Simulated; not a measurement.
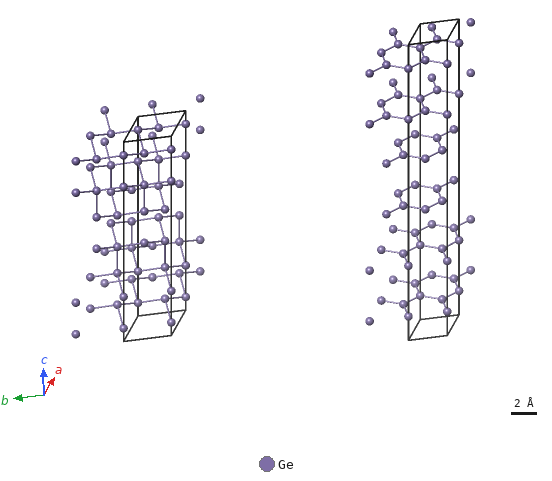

Two geometries of a crystal of Ge (a generated structure, set up in R-3m) (coarse preliminary run), drawn at one scale. One is the start of a relaxation, the other its converged end. The picture is a ball-and-stick view of the conventional cell (3 times the calculation's cell), repeated 2 × 2 × 1 with one cell outlined, seen from a free direction. Lengths and directions refer to the drawn axes.

These are results of DFT r2SCAN, scalar-relativistic, plane waves, PAW, not measurements. Settings: plane-wave cutoff 500 eV; k-point mesh 6 × 6 × 6; occupations gaussian; smearing width 0.1 eV; no spin polarisation; cell and atoms relaxed; force threshold 0.05 eV/Å; at most 60 steps.

Which of the two is the end point?

Answer. The left one is the relaxed one. Case: C → Ge on all its sites, cell and atoms relaxed. Over 16 accepted moves (19 points after the start) the energy falls by 3416 meV per atom. The largest force component goes from 0.014 to 0.011 eV/Å. Pressure: 88.16 GPa at the start and 0.08 GPa at the end. The line search rejected the trial step at point 12 of the run, counted from 0. The SCF was repeated twice at an unchanged geometry on a basis and grid sized afresh for the cell, which shifted the energy by 5.8 meV per atom at most. The largest moves relative to the cell, 0.55 Å, are those of Ge atoms. Cell: a = b 3.280 → 4.030 Å (+22.9 %), c 29.028 → 19.568 Å (−32.6 %). Volume +1.8 %. Some distances before and after: Ge–Ge 4.704 → 2.593 Å, Ge–Ge 1.893 → 2.473 Å. New near contacts form, among them: Ge–Ge (4.70 → 2.59 Å). Among the angles between lasting bonds that change: Ge–Ge–Ge 120.0° → 109.1°. The space group stays R-3m (No. 166). Cost: 4.4 min on 1 thread of AMD EPYC 7R43 64-Core Processor (Zen 3) (shared host), peak memory 0.66 GiB.
